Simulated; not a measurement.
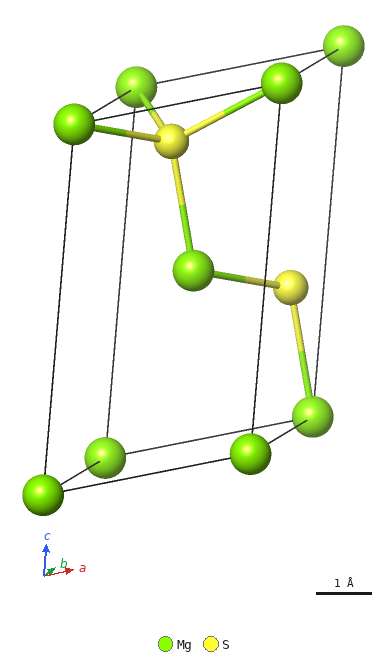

Normal modes of crystalline MgS, space group F-43m (No. 216), at the zone centre of a doubled cell. The picture is a ball-and-stick view of the cell of the calculation, seen slightly off an axis.

All numbers below come from DFT PBEsol, scalar-relativistic, plane waves, PAW. (plane-wave cutoff 420 eV; k-point mesh 6 × 6 × 8; occupations gaussian; smearing width 0.05 eV; no spin polarisation)

Frequencies are those without the non-analytic (LO–TO) term.

### Give the spectrum at this point.

The calculation's cell holds 4 atoms, so there are 9 modes besides the translations, in 5 levels. No level is unstable.

```csv
level,degeneracy,frequency (cm⁻¹),origin
1,2,79,zone boundary
2,1,270,zone boundary
3,2,330,zone boundary
4,3,332,zone centre
5,1,337,zone boundary
```

The modes drawn as arrows (one member of each degenerate set):

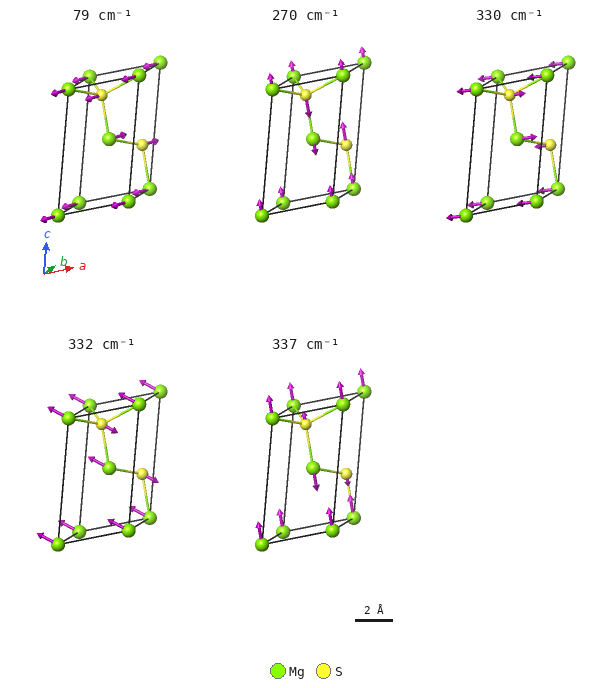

The PBEsol phonon run behind this took 54 s (wall time) on 2 threads of Arm Neoverse V2, with a peak memory of 0.59 GiB. The host was shared with other jobs. The program was a development build.
